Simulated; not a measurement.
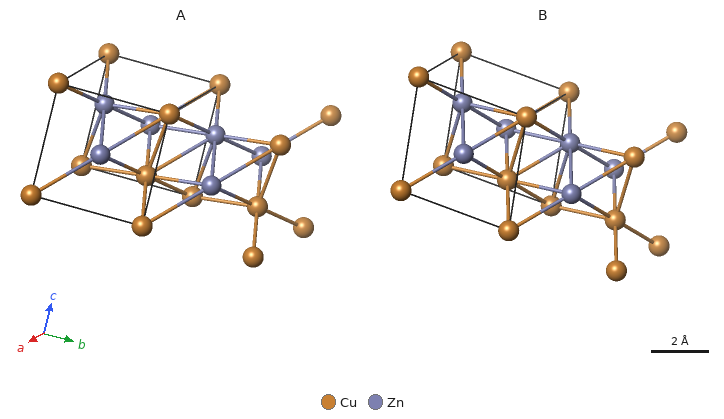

Two geometries of crystalline ZnCu (set up in I4_1/amd), drawn at one scale. One is the start of a relaxation, the other its converged end. The picture is a ball-and-stick view of the cell of the calculation, repeated 1 × 2 × 1 with one cell outlined, seen slightly off an axis.

All numbers below come from DFT r2SCAN, scalar-relativistic, plane waves, PAW. (plane-wave cutoff 500 eV; k-point mesh 14 × 14 × 14; occupations gaussian; smearing width 0.1 eV; no spin polarisation; cell and atoms relaxed; force threshold 0.015 eV/Å; at most 60 steps)

Q: Which of the two is the end point?

A: Structure A is the relaxed one. Case: 2 of 4 Cu sites taken by Zn, cell and atoms relaxed. The energy falls by 25.9 meV per atom in 7 accepted moves (9 points after the start). All forces vanish by symmetry, so only the cell relaxes. Pressure: −4.77 GPa at the start and 0.02 GPa at the end. The SCF was repeated twice at an unchanged geometry on a basis and grid sized afresh for the cell, which shifted the energy by 0.2 meV per atom at most. The atoms keep their places relative to the cell (all moves are under 0.005 Å). The drawn cell changes as follows: a = b = c 4.111 → 4.134 Å (+0.6 %), α 99.5° → 89.8°, β 114.7° → 120.1°, γ 114.7° → 120.1°; the volume changes by −4.6 %. Some distances before and after: Cu–Zn 2.656 → 2.928 Å, Cu–Cu 2.586 → 2.530 Å, Zn–Zn 2.586 → 2.530 Å, Cu–Zn 2.586 → 2.530 Å. The space group, which depends on the tolerance, stays I4_1/amd (No. 141). Cost: 5.8 min on 1 thread of Intel(R) Xeon(R) 6975P-C (Granite Rapids), with other jobs on the host, peak memory 0.87 GiB.
